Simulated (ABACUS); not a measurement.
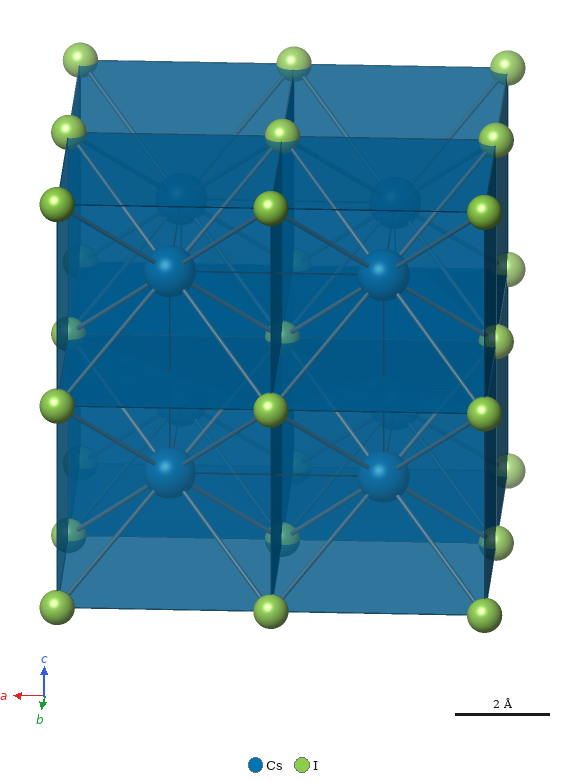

*The input geometry (polyhedral view of the cell of the calculation, seen at an oblique angle; polyhedra are completed across the faces of the cell).*

Geometry relaxation, with input and output: CsI (part 1 of 2)

- system: CsI (2 atoms in the cell)
- method: Kohn-Sham DFT of a periodic cell, PBEsol, GBRV ultrasoft 1.5 PBEsol, no spin polarisation (ABACUS 3.10.1)

The structure derives from an entry of the Crystallography Open Database.

The program's output:
```
ABACUS v3.10.1

               Atomic-orbital Based Ab-initio Computation at UStc

 ------------------------------------------------------------------------------------

 READING GENERAL INFORMATION
                           global_out_dir = OUT.CsI/
                           global_in_card = INPUT
                               pseudo_dir = ./
                              orbital_dir =
                                    DSIZE = 4
                                    GSIZE = 1

 READING UNITCELL INFORMATION
                                    ntype = 2
                  lattice constant (Bohr) = 1.88973
              lattice constant (Angstrom) = 1

 READING ATOM TYPE 1
                               atom label = Cs
                      L=0, number of zeta = 1
                      L=1, number of zeta = 1
                      L=2, number of zeta = 1
             number of atom for this type = 1

 READING ATOM TYPE 2
                               atom label = I
                      L=0, number of zeta = 1
                      L=1, number of zeta = 1
                      L=2, number of zeta = 1
             number of atom for this type = 1

                        TOTAL ATOM NUMBER = 2
DIRECT COORDINATES
    atom                   x                   y                   z     mag                  vx                  vy                  vz
taud_Cs1            0.0000000000        0.0000000000        0.0000000000  0.0000        0.0000000000        0.0000000000        0.0000000000
taud_I1            0.5000000000        0.5000000000        0.5000000000  0.0000        0.0000000000        0.0000000000        0.0000000000

                          Volume (Bohr^3) = 618.572
                             Volume (A^3) = 91.6628

 Lattice vectors: (Cartesian coordinate: in unit of a_0)
             +4.50884                  +0                  +0
                   +0            +4.50884                  +0
                   +0                  +0            +4.50884
 Reciprocal vectors: (Cartesian coordinate: in unit of 2 pi/a_0)
            +0.221787                  -0                  +0
                   -0           +0.221787                  -0
                   +0                  -0           +0.221787
 The esolver type has been set to : ksdft_pw

                PAO radial cut off (Bohr) = 10

 Read in pseudopotential file is cs_pbesol_v1.uspp.F.UPF
                     pseudopotential type = US
          exchange-correlation functional = PBEsol
                 nonlocal core correction = 1
                        valence electrons = 9
                                     lmax = 2
                           number of zeta = 5
                     number of projectors = 6
                           L of projector = 0
                           L of projector = 0
                           L of projector = 1
                           L of projector = 1
                           L of projector = 2
                           L of projector = 2
 XC functional updated to : pbesol
          exchange-correlation functional = PBESOL
                PAO radial cut off (Bohr) = 10

 Read in pseudopotential file is i_pbesol_v1.uspp.F.UPF
                     pseudopotential type = US
          exchange-correlation functional = PBEsol
                 nonlocal core correction = 1
                        valence electrons = 7
                                     lmax = 2
                           number of zeta = 2
                     number of projectors = 6
                           L of projector = 0
                           L of projector = 0
                           L of projector = 1
                           L of projector = 1
                           L of projector = 2
                           L of projector = 2
 XC functional updated to : pbesol
          exchange-correlation functional = PBESOL
     initial pseudo atomic orbital number = 17

 SETUP THE ELECTRONS NUMBER
            electron number of element Cs = 9
      total electron number of element Cs = 9
             electron number of element I = 7
       total electron number of element I = 7
            AUTOSET number of electrons:  = 16
                           occupied bands = 8
                                   NBANDS = 12
                                   NLOCAL = 18

%%%%%%%%%%%%%%%%%%%%%%%%%%%%%%%%%%%%%%%%%%%%%%%%%%%%%%%%%%%%%%%%%%%%%%%%%%%%%%%%%%%%%%%%%%%%%%%%%%%%%%%%%%
 Warning: the number of valence electrons in pseudopotential > 1 for Cs: [Xe] 6s1
 Pseudopotentials with additional electrons can yield (more) accurate outcomes, but may be less efficient.
 If you're confident that your chosen pseudopotential is appropriate, you can safely ignore this warning.
%%%%%%%%%%%%%%%%%%%%%%%%%%%%%%%%%%%%%%%%%%%%%%%%%%%%%%%%%%%%%%%%%%%%%%%%%%%%%%%%%%%%%%%%%%%%%%%%%%%%%%%%%%

 SETUP THE PLANE WAVE BASIS
 energy cutoff for charge/potential (unit:Ry) = 160
            fft grid for charge/potential = [ 36, 36, 36 ]
                        fft grid division = [ 1, 1, 1 ]
        big fft grid for charge/potential = [ 50, 50, 50 ]
                                     nbxx = 125000
                                     nrxx = 46656

 SETUP PLANE WAVES FOR CHARGE/POTENTIAL
                    number of plane waves = 21247
                         number of sticks = 933

 PARALLEL PW FOR CHARGE/POTENTIAL
     PROC   COLUMNS(POT)             PW
        1            933          21247
 --------------- sum -------------------
        1            933          21247
                            number of |g| = 248
                                  max |g| = 14.4617
                                  min |g| = 0

 energy cutoff for dense charge/potential (unit:Ry) = 320
      fft grid for dense charge/potential = [ 50, 50, 50 ]
                                     nrxx = 125000

 SETUP PLANE WAVES FOR dense CHARGE/POTENTIAL
                    number of plane waves = 59813
                         number of sticks = 1861

 PARALLEL PW FOR dense CHARGE/POTENTIAL
     PROC   COLUMNS(POT)             PW
        1           1861          59813
 --------------- sum -------------------
        1           1861          59813
                            number of |g| = 493
                                  max |g| = 28.9233
                                  min |g| = 0

----------- Double Check Mixing Parameters Begin ------------
mixing_type: broyden
mixing_beta: 0.7
mixing_gg0: 1
mixing_gg0_min: 0.1
mixing_ndim: 8
----------- Double Check Mixing Parameters End ------------

 LATTICE VECTORS: (CARTESIAN COORDINATE: IN UNIT OF A0)
             +4.50884                  +0                  +0
                   +0            +4.50884                  +0
                   +0                  +0            +4.50884
                       right hand lattice = 1
                                   NORM_A = 4.50884
                                   NORM_B = 4.50884
                                   NORM_C = 4.50884
                           ALPHA (DEGREE) = 90
                           BETA  (DEGREE) = 90
                           GAMMA (DEGREE) = 90

 The lattice vectors have been changed (STRU_SIMPLE.cif)

(for optimal symmetric configuration:)
                             BRAVAIS TYPE = 1
                     BRAVAIS LATTICE NAME = 01. Cubic P (simple)
                                    ibrav = 1
                                    IBRAV = 1
                                  BRAVAIS = SIMPLE CUBIC
                       LATTICE CONSTANT A = 4.50884
Original cell was already a primitive cell.
                        ROTATION MATRICES = 48
              PURE POINT GROUP OPERATIONS = 48
                   SPACE GROUP OPERATIONS = 48
                              POINT GROUP = O_h
               POINT GROUP IN SPACE GROUP = O_h

 SETUP K-POINTS
                                    nspin = 1
                   Input type of k points = Monkhorst-Pack(Gamma)
                                   nkstot = 125
                       right hand lattice = 1
(for reciprocal lattice: )
                             BRAVAIS TYPE = 1
                     BRAVAIS LATTICE NAME = 01. Cubic P (simple)
                                    ibrav = 1
                       right hand lattice = 1
(for k-lattice: )
                             BRAVAIS TYPE = 1
                     BRAVAIS LATTICE NAME = 01. Cubic P (simple)
                                    ibrav = 1
                       right hand lattice = 1
                        ROTATION MATRICES = 48
                               nkstot_ibz = 10
K-POINTS REDUCTION ACCORDING TO SYMMETRY
     IBZ    DIRECT_X    DIRECT_Y    DIRECT_Z  WEIGHT  ibz2bz
       1  0.00000000  0.00000000  0.00000000  0.0080       0
       2  0.20000000  0.00000000  0.00000000  0.0480       1
       3  0.40000000  0.00000000  0.00000000  0.0480       2
       4  0.20000000  0.20000000  0.00000000  0.0960       6
       5  0.40000000  0.20000000  0.00000000  0.1920       7
       6  0.40000000  0.40000000  0.00000000  0.0960      12
       7  0.20000000  0.20000000  0.20000000  0.0640      31
       8  0.40000000  0.20000000  0.20000000  0.1920      32
       9  0.40000000  0.40000000  0.20000000  0.1920      37
      10  0.40000000  0.40000000  0.40000000  0.0640      62

                               nkstot now = 10
[... K-POINTS DIRECT COORDINATES: 10 rows ...]

           k-point number in this process = 3
       minimum distributed K point number = 2
[... stars of the k points ...]

[... K-POINTS CARTESIAN COORDINATES: 3 rows ...]

[... K-POINTS DIRECT COORDINATES: 3 rows ...]

 SETUP PLANE WAVES FOR WAVE FUNCTIONS
     energy cutoff for wavefunc (unit:Ry) = 40
              fft grid for wave functions = [ 36, 36, 36 ]
                    number of plane waves = 2969
                         number of sticks = 249

 PARALLEL PW FOR WAVE FUNCTIONS
     PROC   COLUMNS(POT)             PW
        1            249           2969
 --------------- sum -------------------
        1            249           2969

 SETUP NONLOCAL PSEUDOPOTENTIALS IN PLANE WAVE BASIS
 Cs non-local projectors:
 projector 1 L=0
 projector 2 L=0
 projector 3 L=1
 projector 4 L=1
 projector 5 L=2
 projector 6 L=2
 I non-local projectors:
 projector 1 L=0
 projector 2 L=0
 projector 3 L=1
 projector 4 L=1
 projector 5 L=2
 projector 6 L=2
      TOTAL NUMBER OF NONLOCAL PROJECTORS = 36

 Init Non-Local PseudoPotential table :
 Init Non-Local-Pseudopotential done.

                                     npwx = 2645

 Make real space PAO into reciprocal space.
       max mesh points in Pseudopotential = 771
     dq(describe PAO in reciprocal space) = 0.01
                                    max q = 763

 number of pseudo atomic orbitals for Cs is 5
WARNING: norm of atomic wavefunction # 3 of atomic type Cs is 0.93443, renormalized
WARNING: norm of atomic wavefunction # 4 of atomic type Cs is 0.980948, renormalized
WARNING: norm of atomic wavefunction # 5 of atomic type Cs is 0.879656, renormalized

 number of pseudo atomic orbitals for I is 2
WARNING: norm of atomic wavefunction # 2 of atomic type I is 0.99999, renormalized

 -------------------------------------------
 SELF-CONSISTENT
 -------------------------------------------
                                 init_chg = atomic

 PW ALGORITHM --------------- ION=   1  ELEC=   1--------------------------------

 Notice: Threshold on eigenvalues was too large.
 hsover_error=0.16 > DRHO=0.0229205
 Origin diag ethr = 0.01
 New diag ethr = 0.000143253

 Density error is 0.0233508855076
                          Error Threshold = 0.000143253229623
----------------------------------------------------------
     Energy           Rydberg                 eV
----------------------------------------------------------
 E_KohnSham     -128.2459673115      -1744.8759009584
 E_Harris       -128.3120375505      -1745.7748326765
 E_Fermi        0.3266718155         4.4445980673
----------------------------------------------------------

 PW ALGORITHM --------------- ION=   1  ELEC=   2--------------------------------

 Density error is 0.00146921231352
                          Error Threshold = 0.000145943034422
----------------------------------------------------------
     Energy           Rydberg                 eV
----------------------------------------------------------
 E_KohnSham     -128.2497077912      -1744.9267927948
 E_Harris       -128.2685833557      -1745.1836080261
 E_Fermi        0.4410514772         6.0008132008
----------------------------------------------------------

 PW ALGORITHM --------------- ION=   1  ELEC=   3--------------------------------

 Density error is 0.000219644507066
                          Error Threshold = 9.18257695947e-06
----------------------------------------------------------
     Energy           Rydberg                 eV
----------------------------------------------------------
 E_KohnSham     -128.2498406893      -1744.9286009664
 E_Harris       -128.2480265219      -1744.9039179531
 E_Fermi        0.4388257444         5.9705305529
----------------------------------------------------------

 PW ALGORITHM --------------- ION=   1  ELEC=   4--------------------------------

 Density error is 1.84911854921e-06
                          Error Threshold = 1.37277816916e-06
----------------------------------------------------------
     Energy           Rydberg                 eV
----------------------------------------------------------
 E_KohnSham     -128.2498786573      -1744.9291175473
 E_Harris       -128.2493193824      -1744.9215082228
 E_Fermi        0.4383697895         5.9643269687
----------------------------------------------------------

 PW ALGORITHM --------------- ION=   1  ELEC=   5--------------------------------
```
